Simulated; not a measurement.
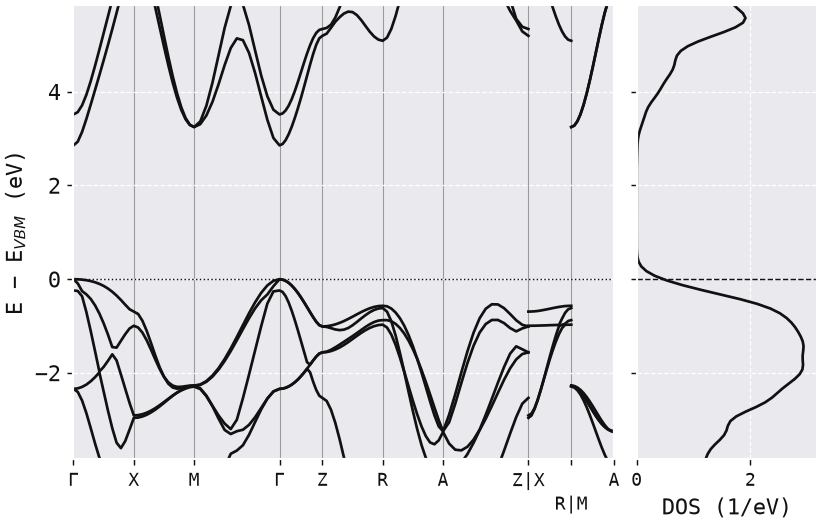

Band structure and density of states. Energies are counted from the top of the valence band. The DOS curve is built from the levels of the k mesh with Gaussians 0.55 eV wide, which also blur the band edges; ripples of that width can come from the mesh.

System: AlGaN$_{2}$, space group P-4m2 (No. 115), 4 atoms in the cell.

```
Ga Al N
1.0
     3.14088    0.00000    0.00000
     0.00000    3.14088    0.00000
     0.00000    0.00000    4.42384
Ga Al N
1 1 2
Direct
  0.00000 0.00000 0.00000
  0.50000 0.50000 0.50000
  0.00000 0.50000 0.26174
  0.50000 0.00000 0.73826
```

Method: LDA, built-in PAW, no spin polarisation, no spin-orbit coupling, 9×9×6 k mesh, 420 eV cutoff, Fermi-Dirac smearing of 0.05 eV.

Q: Read off the fundamental gap and say whether it is direct.

A: The bands leave a gap. The gap along this path is 2.86 eV and direct: both edges lie at Γ.

Q: What are the direct gaps at M, Z and R?

A: The direct gaps are 5.52 eV at M, 6.20 eV at Z and 5.66 eV at R.

Q: How many bands meet at the valence-band top?

A: Two bands meet at the valence-band top at Γ: it is doubly degenerate (spin aside).

The PAW data sets were made with another functional. LDA, GGA and most meta-GGA functionals understate gaps. The cell is at −5 GPa in this functional. The cell comes from a database of computed structures, and whether it is the stable form of this composition wasn't checked.

Timing: the LDA band structure behind this (4 atoms in its input) took 9.8 s of wall time on 2 threads of Arm Neoverse V1, with a peak memory of 0.37 GiB. Command: `dft run input.yaml --threads 2 --pin off --max-ram 5632MiB --backend cpu --events-out ev --progress --plain --runs-dir out`. The host was shared, and the program was a development build.
